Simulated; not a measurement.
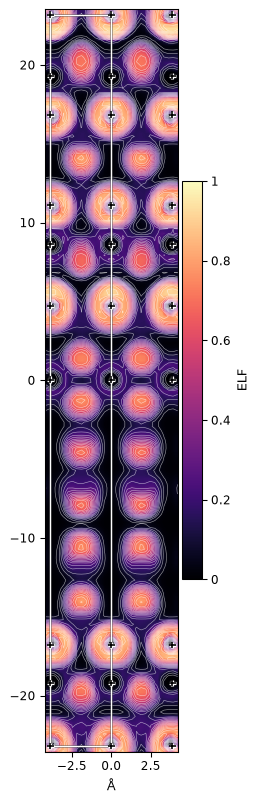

The electron localisation function on a plane through atoms (crosses mark nuclei in the plane).

All numbers below come from DFT, PAW plane waves, PBE.

Candidates:
A. Zn₂In₂S₅, a = 3.86 Å, b = 3.86 Å, c = 46.39 Å, α = 90.00°, β = 90.00°, γ = 120.00°. Space group R3m; not relaxed (largest force 1.5 eV/Å); computed pressure about 4 GPa in this cell.
B. ZrS, a = 5.28 Å, b = 5.28 Å, c = 5.28 Å, α = 90.00°, β = 90.00°, γ = 90.00°. Space group Fm-3m; computed pressure about −4 GPa in this cell.

Which system is this?

Answer. Candidate A: Zn₂In₂S₅ on the (100) plane of the conventional cell, which holds S, In and Zn. Zn–S (2.41 Å): the ELF peaks at about 0.90 in the valence shell of S, 0.9 Å from its nucleus, and is about 0.55 at the midpoint. Zn–S (2.46 Å): the ELF peaks at about 0.90 in the valence shell of S, 0.9 Å from its nucleus, and is about 0.50 at the midpoint.

Timing: of two timed runs behind this (inputs of 2 to 9 atoms), the shorter needed 8.7 s of wall time and the longer 98 s, on one thread (processor not recorded). The program was a development build.
